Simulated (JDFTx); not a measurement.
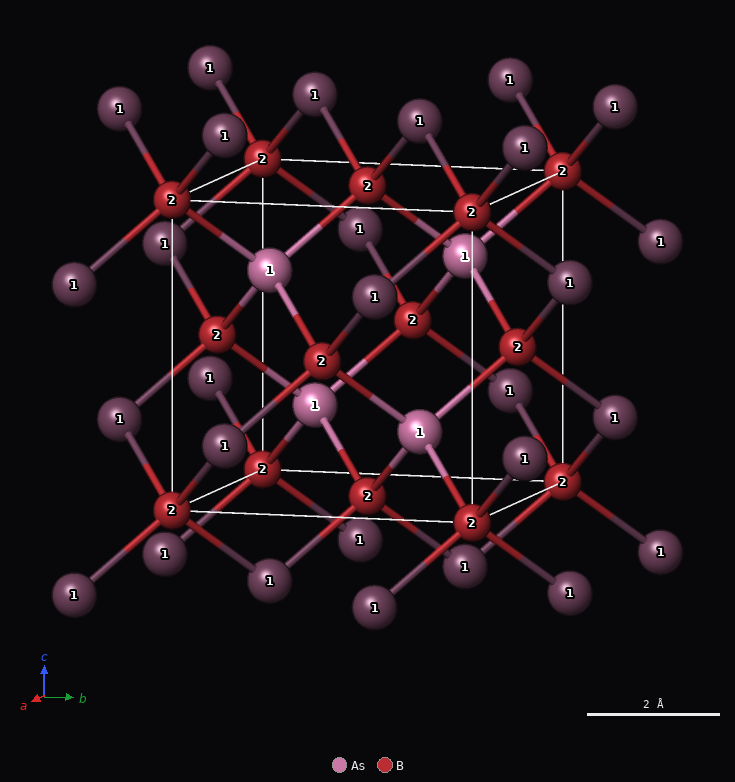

The structure (ball-and-stick view of the cell 4 times as large as that of the calculation, set on its symmetry axes, seen slightly off an axis; neighbours outside the cell are drawn fainter; atoms are numbered from 1 in the order of the input). An atom can appear more than once, as a periodic image.

## BAs: band-structure run

System: BAs (F-43m, 2 atoms in the cell).
Method: Kohn-Sham DFT of a periodic cell, LDA, PseudoDojo-SR-LDA-0.4.1-standard, no spin polarisation (JDFTx 1.7.0 (patched build)).

The structure derives from an entry of the Crystallography Open Database.

The input:
```
include BAs.lattice
coords-type Lattice
include BAs.ionpos

ion-species pseudo/As.upf
ion-species pseudo/B.upf
elec-cutoff 40 320
elec-ex-corr lda-PW
elec-smearing Fermi 0.0018374661
elec-n-bands 15
electronic-minimize nIterations 30 energyDiffThreshold 1e-06
davidson-band-ratio 1.3
forces-output-coords Cartesian
include path.kpoints
symmetries none
fix-electron-density run.$VAR

dump-name bands.$VAR
dump End Ecomponents EigStats BandEigs Kpoints Forces
```

File BAs.lattice:
```
lattice \
    0.0000000000     4.5136108487     4.5136108487 \
    4.5136108487     0.0000000000     4.5136108487 \
    4.5136108487     4.5136108487     0.0000000000
```

File BAs.ionpos:
```
ion As     0.7500000000     0.7500000000     0.7500000000 1
ion B      0.0000000000     0.0000000000     0.0000000000 1
```

File path.kpoints:
```
kpoint +0.0000000000 +0.0000000000 +0.0000000000 0.020000000000
kpoint +0.0714285714 +0.0000000000 +0.0714285714 0.020000000000
kpoint +0.1428571429 +0.0000000000 +0.1428571429 0.020000000000
kpoint +0.2142857143 +0.0000000000 +0.2142857143 0.020000000000
kpoint +0.2857142857 +0.0000000000 +0.2857142857 0.020000000000
kpoint +0.3571428571 +0.0000000000 +0.3571428571 0.020000000000
kpoint +0.4285714286 +0.0000000000 +0.4285714286 0.020000000000
kpoint +0.5000000000 +0.0000000000 +0.5000000000 0.020000000000
kpoint +0.5000000000 +0.0833333333 +0.5833333333 0.020000000000
kpoint +0.5000000000 +0.1666666667 +0.6666666667 0.020000000000
kpoint +0.5000000000 +0.2500000000 +0.7500000000 0.020000000000
kpoint +0.4375000000 +0.3125000000 +0.7500000000 0.020000000000
kpoint +0.3750000000 +0.3750000000 +0.7500000000 0.020000000000
kpoint +0.3281250000 +0.3281250000 +0.6562500000 0.020000000000
kpoint +0.2812500000 +0.2812500000 +0.5625000000 0.020000000000
kpoint +0.2343750000 +0.2343750000 +0.4687500000 0.020000000000
kpoint +0.1875000000 +0.1875000000 +0.3750000000 0.020000000000
kpoint +0.1406250000 +0.1406250000 +0.2812500000 0.020000000000
kpoint +0.0937500000 +0.0937500000 +0.1875000000 0.020000000000
kpoint +0.0468750000 +0.0468750000 +0.0937500000 0.020000000000
kpoint +0.0000000000 +0.0000000000 +0.0000000000 0.020000000000
kpoint +0.0833333333 +0.0833333333 +0.0833333333 0.020000000000
kpoint +0.1666666667 +0.1666666667 +0.1666666667 0.020000000000
kpoint +0.2500000000 +0.2500000000 +0.2500000000 0.020000000000
kpoint +0.3333333333 +0.3333333333 +0.3333333333 0.020000000000
kpoint +0.4166666667 +0.4166666667 +0.4166666667 0.020000000000
kpoint +0.5000000000 +0.5000000000 +0.5000000000 0.020000000000
kpoint +0.5250000000 +0.4500000000 +0.5250000000 0.020000000000
kpoint +0.5500000000 +0.4000000000 +0.5500000000 0.020000000000
kpoint +0.5750000000 +0.3500000000 +0.5750000000 0.020000000000
kpoint +0.6000000000 +0.3000000000 +0.6000000000 0.020000000000
kpoint +0.6250000000 +0.2500000000 +0.6250000000 0.020000000000
kpoint +0.5625000000 +0.2500000000 +0.6875000000 0.020000000000
kpoint +0.5000000000 +0.2500000000 +0.7500000000 0.020000000000
kpoint +0.5000000000 +0.2916666667 +0.7083333333 0.020000000000
kpoint +0.5000000000 +0.3333333333 +0.6666666667 0.020000000000
kpoint +0.5000000000 +0.3750000000 +0.6250000000 0.020000000000
kpoint +0.5000000000 +0.4166666667 +0.5833333333 0.020000000000
kpoint +0.5000000000 +0.4583333333 +0.5416666667 0.020000000000
kpoint +0.5000000000 +0.5000000000 +0.5000000000 0.020000000000
kpoint +0.4791666667 +0.4791666667 +0.5416666667 0.020000000000
kpoint +0.4583333333 +0.4583333333 +0.5833333333 0.020000000000
kpoint +0.4375000000 +0.4375000000 +0.6250000000 0.020000000000
kpoint +0.4166666667 +0.4166666667 +0.6666666667 0.020000000000
kpoint +0.3958333333 +0.3958333333 +0.7083333333 0.020000000000
kpoint +0.3750000000 +0.3750000000 +0.7500000000 0.020000000000
kpoint +0.6250000000 +0.2500000000 +0.6250000000 0.020000000000
kpoint +0.5833333333 +0.1666666667 +0.5833333333 0.020000000000
kpoint +0.5416666667 +0.0833333333 +0.5416666667 0.020000000000
kpoint +0.5000000000 +0.0000000000 +0.5000000000 0.020000000000
```

Run on 1 thread of AMD EPYC (Zen 3), 32 GiB of memory available, shared host.

Command:
```bash
jdftx -c 1 -i bands.in -o bands.out
```

The program's output:
```
*************** JDFTx 1.7.0 (patched build) ***************

Input parsed successfully to the following command list (including defaults):
[... the input with its defaults ...]

---------- Initializing the Grid ----------
R =
[            0      4.51361      4.51361  ]
[      4.51361            0      4.51361  ]
[      4.51361      4.51361            0  ]
unit cell volume = 183.909
G =
[  -0.696026   0.696026   0.696026  ]
[   0.696026  -0.696026   0.696026  ]
[   0.696026   0.696026  -0.696026  ]
Minimum fftbox size, Smin = [  52  52  52  ]
Chosen fftbox size, S = [  54  54  54  ]

---------- Initializing tighter grid for wavefunction operations ----------
R =
[            0      4.51361      4.51361  ]
[      4.51361            0      4.51361  ]
[      4.51361      4.51361            0  ]
unit cell volume = 183.909
G =
[  -0.696026   0.696026   0.696026  ]
[   0.696026  -0.696026   0.696026  ]
[   0.696026   0.696026  -0.696026  ]
Minimum fftbox size, Smin = [  40  40  40  ]
Chosen fftbox size, S = [  40  40  40  ]

---------- Exchange Correlation functional ----------
Initalized Slater LDA exchange.
Initalized Perdew-Wang LDA correlation.

---------- Setting up pseudopotentials ----------
Width of ionic core gaussian charges (only for fluid interactions / plotting) set to 0

Reading pseudopotential file 'pseudo/As.upf':
  'As' pseudopotential, 'SLA  PW   NOGX NOGC' functional
  Generated using ONCVPSP code by D. R. Hamann
  15 valence electrons, 3 orbitals, 6 projectors, 1001 radial grid points, with lMax = 2
    3D    l: 2   occupation: 10.0   eigenvalue: -1.502949
    4S    l: 0   occupation:  2.0   eigenvalue: -0.540203
    4P    l: 1   occupation:  3.0   eigenvalue: -0.196304
  Core radius for overlap checks: 1.74 bohrs.

Reading pseudopotential file 'pseudo/B.upf':
  'B' pseudopotential, 'SLA  PW   NOGX NOGC' functional
  Generated using ONCVPSP code by D. R. Hamann
  3 valence electrons, 2 orbitals, 4 projectors, 1001 radial grid points, with lMax = 1
    2S    l: 0   occupation:  2.0   eigenvalue: -0.344843
    2P    l: 1   occupation:  1.0   eigenvalue: -0.136532
  Core radius for overlap checks: 1.18 bohrs.

Initialized 2 species with 2 total atoms.

Folded 50 k-points by 1x1x1 to 50 k-points.

---------- Setting up k-points, bands, fillings ----------
No reducable k-points.
Computing the number of bands and number of electrons
Calculating initial fillings.
nElectrons:  18.000000   nBands: 15   nStates: 50

----- Setting up reduced wavefunction bases (one per k-point) -----
average nbasis = 2224.340 , ideal nbasis = 2222.216

---------- Setting up ewald sum ----------
Optimum gaussian width for ewald sums = 2.050004 bohr.
Real space sum over 1331 unit cells with max indices [  5  5  5  ]
Reciprocal space sum over 2197 terms with max indices [  6  6  6  ]

---------- Allocating electronic variables ----------
Reading n from file 'run.n' ... done
Initializing wave functions:  linear combination of atomic orbitals
Note: number of bands (15) exceeds available atomic orbitals (13)

----------- Band structure minimization -------------
Minimization will be done independently for each quantum number.

---- Minimization of quantum number:     0  [ +0.0000000 +0.0000000 +0.0000000 ]  0.040000000 ----
BandDavidson: Iter:   0  Eband: +0.045292498178012
BandDavidson: Iter:   1  Eband: +0.019351503131627  dEband: -2.594100e-02
BandDavidson: Iter:   2  Eband: +0.014317010004851  dEband: -5.034493e-03
BandDavidson: Iter:   3  Eband: +0.012354716507535  dEband: -1.962293e-03
[... 684 lines of inner loops ...]
BandDavidson: Iter:   8  Eband: +0.019711915935900  dEband: -1.923295e-06
BandDavidson: Iter:   9  Eband: +0.019711056615121  dEband: -8.593208e-07
BandDavidson: Converged (dEband<1.000000e-06)
	FillingsUpdate:  mu: +0.428968710  nElectrons: 18.000000

Dumping 'bands.eigStats' ...
	eMin: -0.915207 at state 49 ( [ +0.500000 +0.000000 +0.500000 ] spin 0 )
	HOMO: +0.406445 at state 0 ( [ +0.000000 +0.000000 +0.000000 ] spin 0 )
	mu  : +0.428969
	LUMO: +0.449061 at state 6 ( [ +0.428571 +0.000000 +0.428571 ] spin 0 )
	eMax: +1.034567 at state 7 ( [ +0.500000 +0.000000 +0.500000 ] spin 0 )
	HOMO-LUMO gap: +0.042615
	Optical gap  : +0.119972 at state 0 ( [ +0.000000 +0.000000 +0.000000 ] spin 0 )
Done!
```

Key numbers:

```json
{"quantity": "outcome", "value": "converged"}
{"quantity": "space group (tolerance 0.01 Å)", "value": "F-43m (216)"}
{"quantity": "electrons treated", "value": "18"}
{"quantity": "gap on the band path", "value": "1.16 eV"}
{"quantity": "wall time", "value": "19 s"}
{"quantity": "peak memory", "value": "0.08 GiB"}
```
